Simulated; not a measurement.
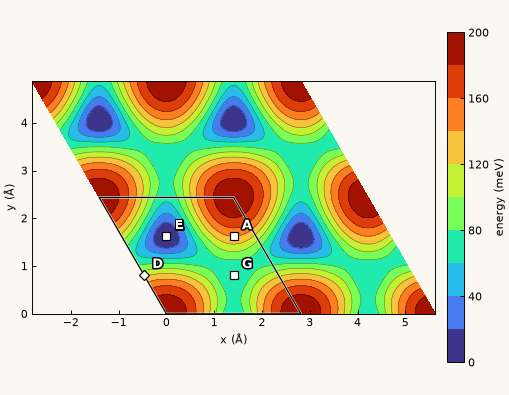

Si on an Al(001) slab cut from the P6_3/mmc phase, its upper half relaxed before the scan (8 atoms of substrate and one adsorbate in a 1 × 1 cell). Si is moved over the surface cell; relaxed at each place: the height of the adsorbate's atoms; substrate rigid; the origin of the map has the adsorbate above Al8. Places are given modulo a cell vector. The map is drawn in real space over the plane of the surface. The grid has 6 × 6 points; 10 points were computed and 26 follow by symmetry. Energies: meV, counted from the lowest grid point. With one adsorbate in each 1 × 1 cell, its nearest image is 2.8 Å away, so neighbouring adsorbates interact. All numbers below come from DFT LDA, scalar-relativistic, plane waves, PAW. Settings: cutoff 420 eV, k-mesh 12×12×1, gaussian smearing 0.1 eV, no spin polarisation.

In the figure: filled contours, the outline of one cell of the 2 × 2 shown, lettered points. Between grid points the surface is interpolated.

Question: What kind of point is each of A, D, E, G: minimum, saddle, maximum or slope?

Answer: A: on a slope; D: on a slope; E: minimum; G: minimum. (In these two coordinates alone; a stationary point may lie a little off the grid point.)

Question: Rank the lettered points by energy, lowest first.

Answer: E (0 meV), G (61 meV), D (114 meV), A (140 meV).

PAW datasets: the set soft_1.

The run behind this (9 atoms in its input) needed 13 min on one thread of AMD EPYC 7R43 (Zen 3). Command: `dft run input.yaml --threads 1 --pin off --max-ram 3072MiB --backend cpu --events-out ev --progress --plain --runs-dir out`. The host was shared, and the program was a development build.
